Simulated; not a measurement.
YSi2Ru2: several calculations on one system

**1. Relaxation**

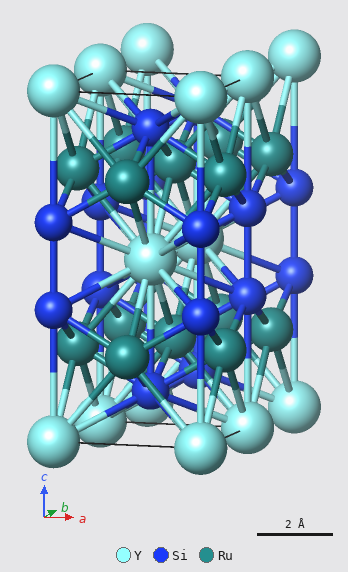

Starting structure of solid YSi$_{2}$Ru$_{2}$ (set up in I4/mmm). A ball-and-stick model of the conventional cell (2 times the calculation's cell), repeated 1 × 2 × 1 with one cell outlined, seen slightly off an axis. Lengths and directions refer to the drawn axes.

Case: the database's cell, atoms relaxed.

Computed with DFT r2SCAN, scalar-relativistic, plane waves, PAW.

Input file:
```yaml
crystal:
  lattice:
    - [-2.07785, 2.07785, 4.76855]
    - [2.07785, -2.07785, 4.76855]
    - [2.07785, 2.07785, -4.76855]
  atoms:
    - { symbol: "Y", position: [0.0, 0.0, 0.0] }
    - { symbol: Si, position: [0.375, 0.375, 0.0] }
    - { symbol: Si, position: [0.625, 0.625, 0.0] }
    - { symbol: Ru, position: [0.75, 0.25, 0.5] }
    - { symbol: Ru, position: [0.25, 0.75, 0.5] }
basis:
  ecutwfc: 500
kpoints:
  mp_grid: { grid: [12, 12, 12] }
hamiltonian:
  xc: r2scan
scf:
  occupations: { method: gaussian, width: 0.1 }
output:
  forces: true
  stress: true
  eigenvalues: true
relax:
  adjacent_minimum: "off"
  f_tol: 0.01
  max_steps: 40
```

Launched with:
```bash
dft run input.yaml --threads 1 --pin off --max-ram 2560MiB --backend cpu --events-out ev --progress --plain --runs-dir out
```

Question: What does the optimiser find from here?

Answer: The energy falls by 19.1 meV per atom in 3 accepted moves (4 points after the start). The largest force component goes from 1.3 to 0.00011 eV/Å. 1 step only repeated the SCF at the same geometry. The largest moves, 0.074 Å, are those of Si2 and Si3. Si3 goes along +c. Ru and Y stay in place. The lattice vectors keep their values. Among the contacts that change: Si2–Si3 2.384 → 2.532 Å, Y1–Si2 3.576 → 3.502 Å, Si2–Ru4 2.396 → 2.360 Å, Y1–Si2 (another image) 3.171 → 3.200 Å. The space group stays I4/mmm (No. 139). Cost: 4 min on 1 thread of Arm Neoverse V1, on a shared host, peak memory 1 GiB.

The end point in the same view:

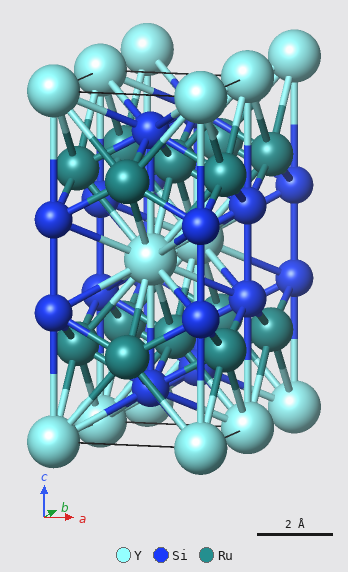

**2. Relaxation**

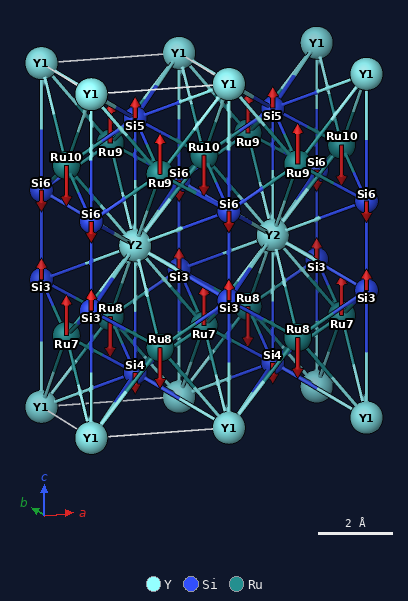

A relaxation of crystalline YSi$_{2}$Ru$_{2}$ (set up in Immm). The starting structure is drawn; red arrows show the displacements (the part carried along by the change of the cell is left out), 50 times their true length.

The picture is a ball-and-stick view of the cell of the calculation, repeated 2 × 1 × 1 with one cell outlined, seen slightly off an axis.

Case: uniaxial strain along a of -4.0 %; b, c and atoms relaxed.

Level of theory: DFT PBEsol, scalar-relativistic, plane waves, PAW. Set-up: plane-wave cutoff 420 eV; k-point mesh 8 × 8 × 4; occupations gaussian; smearing width 0.1 eV; no spin polarisation; cell relaxed at fixed a, angles; force threshold 0.008 eV/Å; at most 40 steps.

**Atoms of which element are displaced furthest, and by how much?**

Ruthenium: up to 0.023 Å, against 0.013 Å for silicon.

**What happened in the run?**

The largest moves relative to the cell, 0.023 Å, are those of Ru7, Ru8, Ru9 and Ru10. Ru10 goes along −c. By element the largest moves are Ru 0.023 Å, Si 0.013 Å. Y stays in place. Cell: a unchanged at 3.971 Å, b 4.177 → 4.183 Å (+0.1 %), c 9.602 → 9.658 Å (+0.6 %). Volume +0.7 %. Among the contacts that change: Y1–Si3 3.551 → 3.584 Å, Y1–Ru10 3.199 → 3.229 Å, Si3–Ru8 2.306 → 2.328 Å, Si3–Si6 2.500 → 2.489 Å. The space group stays Immm (No. 71). Over 4 accepted moves (6 points after the start) the energy falls by 26.0 meV per cell of the calculation. The largest force component goes from 0.3 to 0.00014 eV/Å. Pressure: 4.33 GPa at the start and 2.42 GPa at the end. The SCF was repeated twice at an unchanged geometry on a basis and grid sized afresh for the cell, which shifted the energy by 0.2 meV per cell of the calculation at most.

**3. A change**

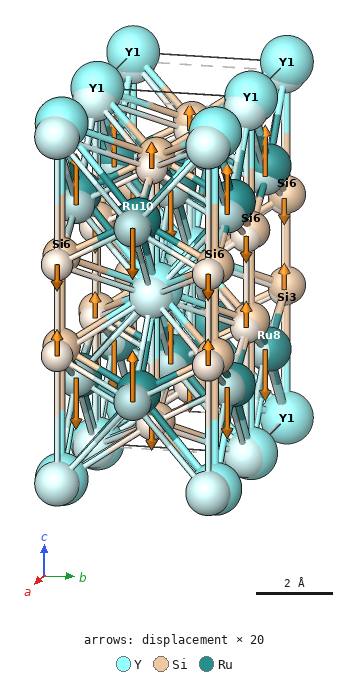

A crystal of YSi$_{2}$Ru$_{2}$ (set up in I4/mmm), drawn pale, and a changed version of it, drawn solid. The orange arrows show how the atoms are displaced (without the part that the change of the cell carries along), magnified 20 times. The picture is a ball-and-stick view of the cell of the calculation, repeated 2 × 1 × 1 with one cell outlined, seen slightly off an axis.

Level of theory: DFT PBEsol, scalar-relativistic, plane waves, PAW. Settings: plane-wave cutoff 420 eV; k-point mesh 8 × 8 × 4; occupations gaussian; smearing width 0.1 eV; no spin polarisation.

What was done to the structure, and with what result?

Uniaxial strain along a, −6.0 %, is applied. The b and c axes and the atoms are relaxed. It costs 34.0 meV per atom. Pressure: 0.0 GPa before, 3.3 GPa after. The principal stresses (compression positive) are 9.8 GPa along a and none across it. The drawn cell changes as follows: a 4.136 → 3.888 Å (−6.0 %), b 4.136 → 4.208 Å (+1.7 %), c 9.507 → 9.754 Å (+2.6 %); the volume changes by −1.9 %. The largest moves relative to the cell, 0.071 Å, are those of Ru atoms. Largest moves by element: Ru 0.071 Å, Si 0.037 Å. Y stays in place. Near-neighbour distances before and after: Si–Y 3.504 → 3.633 Å, Ru–Y 3.150 → 3.063 to 3.275 Å, Si–Y 3.180 → 3.123 Å, Ru–Si 2.355 → 2.320 to 2.385 Å. The space group (tolerance 0.01 Å) goes from I4/mmm (No. 139) to Immm (No. 71).
